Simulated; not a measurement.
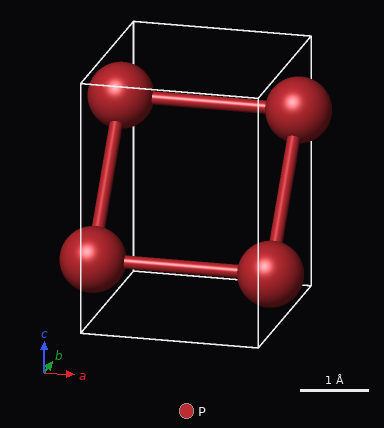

A ball-and-stick rendering, viewed slightly off an axis. The box is the conventional unit cell; atoms on or close to its faces, edges and corners are drawn wherever they repeat.

Cell constants: a = 2.700 Å, b = 3.735 Å, c = 3.833 Å, α = 90.00°, β = 91.64°, γ = 90.00°.

Question: How many atoms make up the cell?

Answer: 2 (phosphorus), counting shared atoms by their share.

Question: What space-group symmetry does the structure have?

Answer: P2_1/m (No. 11), with P on 2e.

Question: How do the bonded atoms link up through the crystal?

Answer: The bonds build a three-dimensional framework.

Origin of the cell: a structure listed in the Materials Project, with elements exchanged, so it need not be a known form of the compound. The cell was then strained or its atoms displaced on purpose. A calculation with the program used it as input.

At this level of theory the cell isn't at rest (stretched, at -16 GPa), so its distances can differ from those at equilibrium, the more so the softer the solid.

Timing: the PBE single point behind this (2 atoms in its input) needed 11 s of wall time on one thread (processor not recorded). Launch command: `dft run input.yaml --threads 1 --pin off --max-ram 1331MiB --backend cpu --events-out ev --progress --plain --runs-dir out`. The program was a development build.
